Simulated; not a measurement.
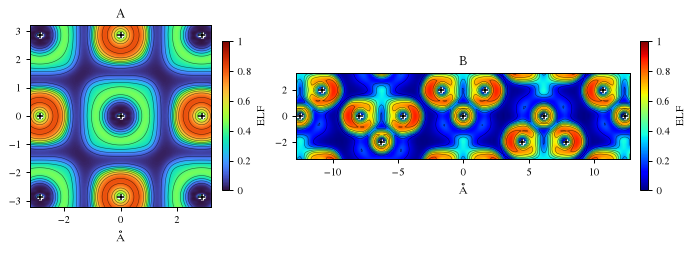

The ELF of 2 systems, each on a plane through atoms (crosses mark nuclei in the plane).

These are results of an electronic-structure code, DFT PBE+D3(BJ), scalar-relativistic, plane waves, PAW, not measurements.

System 1: TlF, the (001) plane of the conventional cell. Space group Fm-3m.

System 2: TaSe$_{2}$, the (110) plane of the conventional cell. Space group P-6m2; a structure from a database of computed crystals, not necessarily the ambient phase; the program warned that a starting moment wasn't kept; spin-polarised, but the moments vanished.

```cif
data_structure
_symmetry_space_group_name_H-M 'P 1'
_symmetry_Int_Tables_number 1
_cell_length_a 3.4247
_cell_length_b 3.4247
_cell_length_c 24.8835
_cell_angle_alpha 90.000
_cell_angle_beta 90.000
_cell_angle_gamma 120.000
_cell_volume 252.75
loop_
_atom_site_label
_atom_site_type_symbol
_atom_site_fract_x
_atom_site_fract_y
_atom_site_fract_z
_atom_site_occupancy
Ta1 Ta 0.66667 0.33333 0.25173 1
Ta2 Ta 0.66667 0.33333 0.74827 1
Ta3 Ta 0.33333 0.66667 0.00000 1
Ta4 Ta 0.66667 0.33333 0.50000 1
Se1 Se 0.00000 0.00000 0.31895 1
Se2 Se 0.00000 0.00000 0.68105 1
Se3 Se 0.33333 0.66667 0.43255 1
Se4 Se 0.33333 0.66667 0.56745 1
Se5 Se 0.00000 0.00000 0.18405 1
Se6 Se 0.66667 0.33333 0.93246 1
Se7 Se 0.00000 0.00000 0.81595 1
Se8 Se 0.66667 0.33333 0.06754 1
```

Q: Which map belongs to which system?

A: Panel A is system 1, TlF: the plane holds Tl and F. Tl–F (2.86 Å): the ELF is about 0.10 at the midpoint: no shared electron pair shows on this line. Panel B is system 2, TaSe$_{2}$: the plane holds Ta and Se. Ta–Se (2.59 Å): the ELF is about 0.50 at the midpoint.

Timing: of two timed runs behind this (PBE+D3(BJ) cell relaxation; inputs of 2 to 12 atoms), the shorter took 20 s of wall time and the longer 4.8 min, on 1 to 8 threads of Arm Neoverse V1 (where recorded). Launch command of the longer: `dft run input.yaml --threads 8 --pin off --max-ram 22528MiB --backend cpu --events-out ev --progress --plain --runs-dir out`. Some hosts were shared, and the program was a development build.
